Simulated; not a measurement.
System: ZrO$_{2}$.

```yaml
crystal:
  lattice:
    - [3.62107, 0.00000, 0.00000]
    - [0.00000, 3.62107, 0.00000]
    - [0.00000, 0.00000, 5.28246]
  atoms:
    - { symbol: Zr, position: [0.00000, 0.00000, 0.00000] }
    - { symbol: Zr, position: [0.50000, 0.50000, 0.50000] }
    - { symbol: O, position: [0.00000, 0.50000, 0.19279] }
    - { symbol: O, position: [0.00000, 0.50000, 0.69279] }
    - { symbol: O, position: [0.50000, 0.00000, 0.30721] }
    - { symbol: O, position: [0.50000, 0.00000, 0.80721] }
```

Space group P4₂/nmc; computed pressure about −7 GPa in this cell.

Theory: DFT PBEsol, scalar-relativistic, plane waves, PAW.

What can the converged valence pseudo-density and electron localisation function tell about the bonding?

Answer. Zr–O (2.08 Å): ρ is about 0.72 e/Å³ halfway; the ELF peaks at about 0.85 in the valence shell of O, 0.6 Å from its nucleus, and drops to about 0.25 between the two atoms; no shared electron pair shows on this line.
Bader's partition of the density gives Zr +2.59 and O −1.29 e.

Metal or insulator at this level of theory?

Answer. It is gapped, with a Kohn–Sham gap of 4.0 eV at the computed k-points (the band edges may lie off the mesh, which would make the gap smaller).

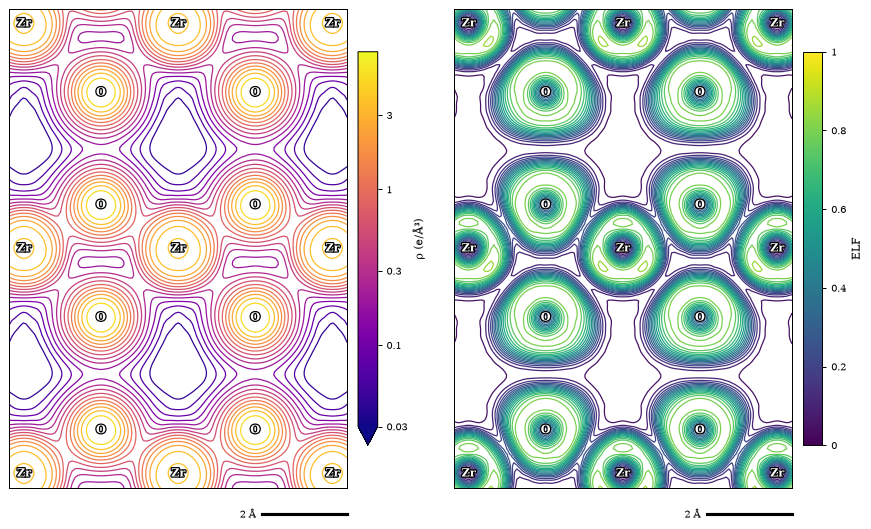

Computed valence pseudo-density and electron localisation function on the (100) plane of the conventional cell, in this order. 

Core electrons are frozen (PAW), and the valence fields are smoothed inside the atomic spheres.

Time and hardware: a run of the PBEsol single point behind this (6 atoms in its input) took 26 s of wall time on 2 threads of Arm Neoverse V2, with a peak memory of 0.45 GiB. Launch command: `dft run input.yaml --threads 2 --pin off --max-ram 5120MiB --backend cpu --events-out ev --progress --plain --runs-dir out`. The host was shared with other jobs. The program was a development build.
